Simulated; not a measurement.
Ni

```yaml
crystal:
  lattice:
    - [-0.13951, -1.65519, -1.51434]
    - [1.68894, -1.55733, 0.04165]
    - [-0.21514, -1.81412, 1.67327]
  atoms:
    - { symbol: Ni, position: [0.00000, 0.00000, 0.00000] }
```

Space group P-1; computed pressure about 14 GPa in this cell; spin-polarised.

Level of theory: DFT PBEsol, scalar-relativistic, plane waves, PAW.

Core electrons are frozen (PAW), and the valence fields are smoothed inside the atomic spheres.

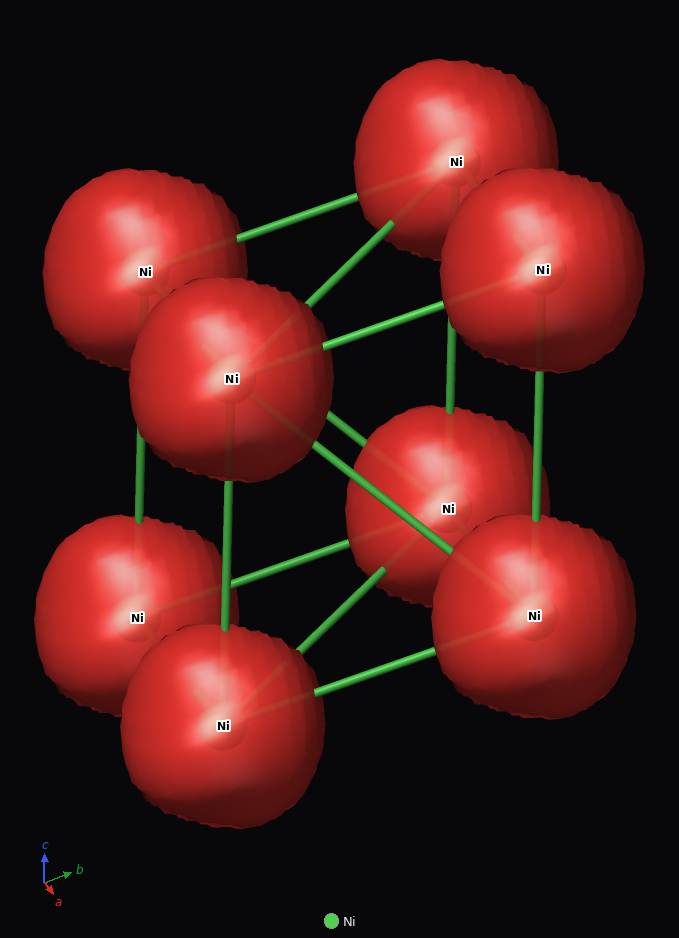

Figure 1. Isosurfaces of the spin density (up minus down) at +0.1 (red) and −0.1 e/Å³ (blue), seen slightly off an axis. Sticks mark near contacts.

**Which atoms carry the moments, and with what signs?**

The largest spin moments sit on Ni: +0.6 μB in one cell of 1 atoms: parallel main moments, as the calculation's own cell holds one site of this kind. The cell of the calculation (1 atoms) carries 0.6 μB of net spin moment. Only one sign reaches the isovalue.

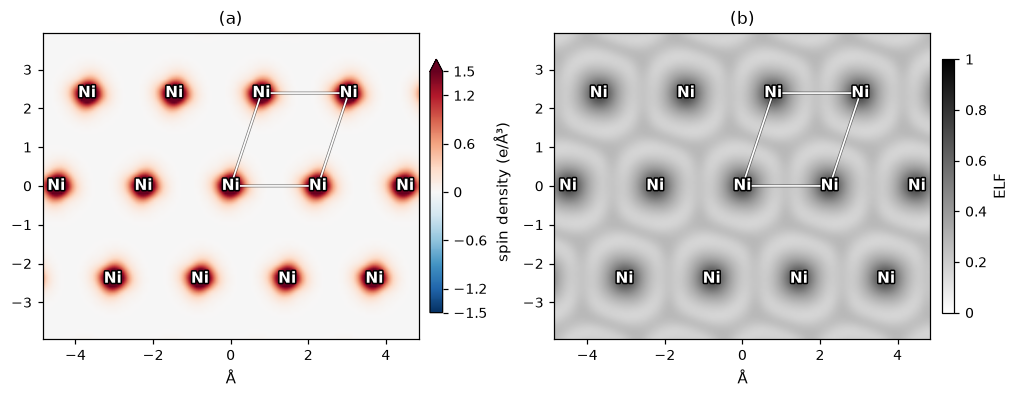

Figure 2. (a) spin density (up minus down); (b) electron localisation function on the (011) plane of the conventional cell.

**What does the map show?**

Atoms in the plane: Ni. Ni–Ni (2.25 Å): the ELF is about 0.25 at the midpoint: no shared electron pair shows on this line. Ni–Ni (2.52 Å): the ELF is about 0.25 at the midpoint: no localised pair shows between them. The features right at Ni lie inside the PAW spheres, where the map follows smoothed inner orbitals and isn't to be read closely.

**Does the calculation give a band gap?**

It is metallic or semimetallic at this level of theory: no gap opens.

The PBEsol relaxation behind this took 64 s of wall time on one thread of Arm Neoverse V2, with a peak memory of 0.86 GiB. Launch command: `dft run input.yaml --threads 1 --pin off --max-ram 2560MiB --backend cpu --events-out ev --progress --plain --runs-dir out`. The host was shared, and the program was a development build.
